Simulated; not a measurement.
# Energy of Al₂O₃ along a shift of atoms along one path

System: Al₂O₃ (10 atoms in the cell).
Method: DFT r2SCAN, scalar-relativistic, plane waves, PAW, no spin polarisation.

The 6 runs differ only in the geometry, by a shift of atoms along one path in a fixed cell. The shift s is measured from run 4: O6 moves along the Cartesian direction (−0.33, −0.80, −0.50), and Al3, Al4, O5, O7, O8, O9 and O10 with it in fixed proportion. The structure derives from a Materials Project entry.

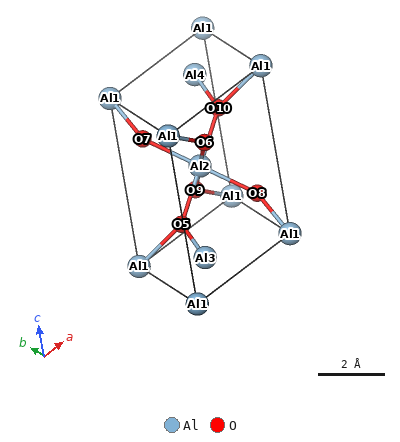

Figure 1. The structure of run 4 (ball-and-stick view of the reduced cell, seen slightly off an axis; atoms are numbered from 1 in the order of the input). An atom can appear more than once, as a periodic image.

## Input of run 4
```yaml
crystal:
  lattice:
    - [2.4009231859, 1.3861736477, 4.4684474854]
    - [-2.4009231859, 1.3861736477, 4.4684474854]
    - [0.0, -2.7723472953, 4.4684474854]
  atoms:
    - { symbol: Al, position: [0.0, 0.0, 0.0] }
    - { symbol: Al, position: [0.5, 0.5, 0.5] }
    - { symbol: Al, position: [0.690541499, 0.6941235, 0.6950939959] }
    - { symbol: Al, position: [0.309458501, 0.3058765, 0.3049060041] }
    - { symbol: O, position: [0.3995016806, 0.1026163693, 0.7213094428] }
    - { symbol: O, position: [0.886250775, 0.2775028848, 0.6083955292] }
    - { symbol: O, position: [0.2820366705, 0.6022704192, 0.8933946636] }
    - { symbol: O, position: [0.7179633295, 0.3977295808, 0.1066053364] }
    - { symbol: O, position: [0.113749225, 0.7224971152, 0.3916044708] }
    - { symbol: O, position: [0.6004983194, 0.8973836307, 0.2786905572] }
basis:
  ecutwfc: 500
kpoints:
  mp_grid: { grid: [6, 6, 6] }
hamiltonian:
  xc: r2scan
scf:
  occupations: { method: gaussian, width: 0.05 }
output:
  forces: true
  stress: true
  eigenvalues: true
```

Command:
```bash
dft run input.yaml --threads 2 --pin off --max-ram 5120MiB --backend cpu --events-out ev --progress --plain --runs-dir out
```

Run 5 differs from it as follows:
```diff
-    - { symbol: Al, position: [0.690541499, 0.6941235, 0.6950939959] }
-    - { symbol: Al, position: [0.309458501, 0.3058765, 0.3049060041] }
-    - { symbol: O, position: [0.3995016806, 0.1026163693, 0.7213094428] }
-    - { symbol: O, position: [0.886250775, 0.2775028848, 0.6083955292] }
-    - { symbol: O, position: [0.2820366705, 0.6022704192, 0.8933946636] }
-    - { symbol: O, position: [0.7179633295, 0.3977295808, 0.1066053364] }
-    - { symbol: O, position: [0.113749225, 0.7224971152, 0.3916044708] }
-    - { symbol: O, position: [0.6004983194, 0.8973836307, 0.2786905572] }
+    - { symbol: Al, position: [0.6851185004, 0.6958645034, 0.6987759911] }
+    - { symbol: Al, position: [0.3148814996, 0.3041354966, 0.3012240089] }
+    - { symbol: O, position: [0.4059478871, 0.0925351542, 0.7227484034] }
+    - { symbol: O, position: [0.8740662789, 0.2736885793, 0.6177437425] }
+    - { symbol: O, position: [0.2872899366, 0.5993684124, 0.8954979447] }
+    - { symbol: O, position: [0.7127100634, 0.4006315876, 0.1045020553] }
+    - { symbol: O, position: [0.1259337211, 0.7263114207, 0.3822562575] }
+    - { symbol: O, position: [0.5940521129, 0.9074648458, 0.2772515966] }
```

## Results, with one run withheld

```csv
run,shift s of O6 (Å),"free energy per atom, from the lowest run given (meV)",pressure (GPa),gap on the mesh (eV),force along the path (eV/Å)
1,−0.1500,84.40,3.83,6.68,15.826
2,−0.1200,43.84,2.11,6.76,11.301
3,−0.0900,16.16,0.92,6.83,7.219
4,0.0000,0.00,0.23,6.88,−3.298
5,0.0600,?,?,?,?
6,0.0900,72.34,3.42,6.65,−12.735
```

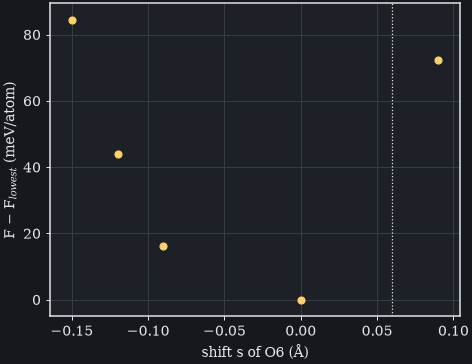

Figure 2. Free energy per atom of the runs given; the dotted line marks run 5.

Fit the runs given and predict run 5.

A cubic polynomial in the coordinate, fitted to the 5 runs given, misses them by at most 0.16 meV per atom. With x = s + 0.0540, it reads F = −2.077 − 278.61 x + 6094.4 x² − 3965.4 x³ (meV per atom). At run 5 it gives 39.49 meV per atom, and the run itself gives 38.83. The slope of the fit gives a force −dF/ds of −9.563 eV/Å along the path (summed over the atoms that move), and the printed forces give −9.609 eV/Å. The fit has its minimum at s = −0.0306 Å. The fit misses that run by 0.66 meV per atom. The gap on the mesh lies between 6.65 eV (run 6) and 6.88 eV (run 4); run 5 has 6.75 eV. These are gaps of this functional on this mesh, which can miss the band edges; they aren't the measured gap.

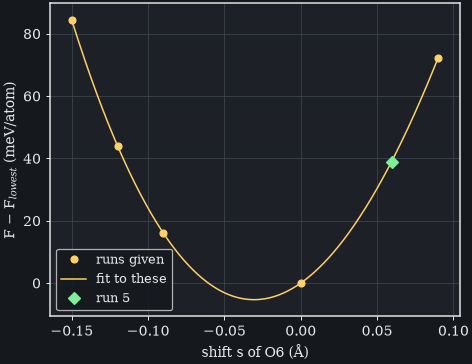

Figure 3. The fit and the withheld run.

## Output, shortened to warnings, some set-up lines, iterations and results (run 5)
```
Basis set: ecut = 500 eV, 2237 PW (Γ), exchange–correlation on 160×160×160 points (64 copies of the dense FFT grid, shifted against one another)
Symmetry: 2 space group operations
k-points: 112 of 216
Initial density: superposition of atomic densities (neutral atoms: chi_scale 0, normalization atom), corrected by the library's trained network
[...]
SCF iter   1: F=—  HF=-5588.863652 eV  |F-HF|=—  |Δ(HF+E_count)|=         —  Δρ=8.20e-3  dr2=5.89e-2  dr2_τ=6.48e-1  ethr=1.77e-3  ⟨swp⟩=8.2  Hψ=22047  notcnv=0  defer=67
SCF iter   2: F=—  HF=-5589.405060 eV  |F-HF|=—  |Δ(HF+E_count)|=   5.41e-1  Δρ=5.87e-3  dr2=2.47e-2  dr2_τ=1.06e-3  ethr=1.23e-4  ⟨swp⟩=3.0  Hψ=8851  notcnv=0  defer=387
SCF iter   3: F=—  HF=-5589.401943 eV  |F-HF|=—  |Δ(HF+E_count)|=   3.12e-3  Δρ=2.13e-3  dr2=3.19e-3  dr2_τ=2.35e-4  ethr=5.15e-5  ⟨swp⟩=2.1  Hψ=6218  notcnv=0  defer=275
SCF iter   4: F=—  HF=-5589.401578 eV  |F-HF|=—  |Δ(HF+E_count)|=   3.66e-4  Δρ=6.88e-4  dr2=3.98e-4  dr2_τ=5.33e-5  ethr=6.65e-6  ⟨swp⟩=2.0  Hψ=6121  notcnv=0  defer=275
SCF iter   5: F=—  HF=-5589.401499 eV  |F-HF|=—  |Δ(HF+E_count)|=   7.87e-5  Δρ=2.61e-4  dr2=6.51e-5  dr2_τ=1.60e-6  ethr=8.30e-7  ⟨swp⟩=2.5  Hψ=5709  notcnv=0  defer=275
SCF iter   6: F=—  HF=-5589.401485 eV  |F-HF|=—  |Δ(HF+E_count)|=   1.35e-5  Δρ=6.53e-5  dr2=2.83e-6  dr2_τ=4.37e-7  ethr=1.36e-7  ⟨swp⟩=2.0  Hψ=5493  notcnv=0  defer=275
SCF iter   7: F=—  HF=-5589.401485 eV  |F-HF|=—  |Δ(HF+E_count)|=   5.45e-7  Δρ=1.30e-5  dr2=1.73e-7  dr2_τ=6.44e-9  ethr=5.89e-9  ⟨swp⟩=2.4  Hψ=5539  notcnv=0  defer=275
SCF iter   8: F=-5589.401485 eV  HF=-5589.401485 eV  |F-HF|=6.04e-9  |Δ(HF+E_count)|=   2.93e-8  Δρ=3.56e-6  dr2=1.04e-8  dr2_τ=9.70e-10  ethr=2.08e-10  ⟨swp⟩=10.8  Hψ=17021  …
SCF 1 converged in 8 iterations: F = -5589.401485 eV  dr2 = 1.04e-8
SCF converged after 8 iterations
Free energy (F): -5589.401485 eV
Harris-Foulkes:  -5589.401485 eV  (|F-HF|=6.04e-9)
Internal energy: -5589.401485 eV  (E = F + TS)
E sigma→0 (E₀):  -5589.401485 eV
Fermi energy:    9.984520 eV
--- Per-component energies (eV) ---
  E_band       = -0.908484
  E_kinetic    = 1193.006603
  E_local      = -2163.787528  (includes V_loc(G=0)·N_el)
  E_nonlocal   = 318.764325
  E_hartree    = 811.730165
  E_xc         = -601.279644
  E_vxc        = -779.165650  (∫ρ·V_xc dr)
  E_paw        = -2856.621711  (= ΣΔE_a)
  E_vpaw       = -240.734102  (= ΣTr[D̂ρ^β])
  E_aug_tail   = 0.006355  (compensation charges beyond the density's cutoff)
  E_vtau       = 47.536805  (kinetic-family band-sum trace: ∫τ·v_τ [+ j·A + Jᵃ·Aᵃ] dr)
  E_ewald      = -2290.787972
  E_core_change = -0.432078  (= ΣΔE_core)
  E_smearing   = -0.000000  (= −TS)
  E_closure    = -0.000000  (closes the sum)
  Σ components = -5589.401485   (vs F -5589.401485, Δ=0.00e0)
--- Forces (eV/Å), atoms counted from 1 ---
  atom   1  Al     0.00000000     0.00000000     0.00000000
  atom   2  Al     0.00000000     0.00000000     0.00000000
  atom   3  Al     1.28570385     0.83357759    -0.22650270
  atom   4  Al    -1.28570385    -0.83357759     0.22650270
  atom   5  O     -1.94289312     0.40293154     0.55068760
  atom   6  O      0.77449614     1.72041935     1.07469405
  atom   7  O     -0.94108937     0.11282649    -0.91835775
  atom   8  O      0.94108937    -0.11282649     0.91835775
  atom   9  O     -0.77449614    -1.72041935    -1.07469405
  atom  10  O      1.94289312    -0.40293154    -0.55068760
  max |Σ_I F_I| component: 5.00e-16 eV/Å
--- Stress (GPa, compression-positive) ---
        5.093971      -0.388727      -2.534766
       -0.388826      -0.704628      -3.225729
       -2.534663      -3.225805       1.432994
  P = ⅓ Tr σ = 1.9408 GPa (19.408 kbar)
```

Cost: 6 timed runs behind this (r2SCAN single point; inputs of 10 atoms) needed 20 to 21 s of wall time each (median 21 s), on 2 threads of Arm Neoverse V2. The hosts were shared, and the program was a development build.
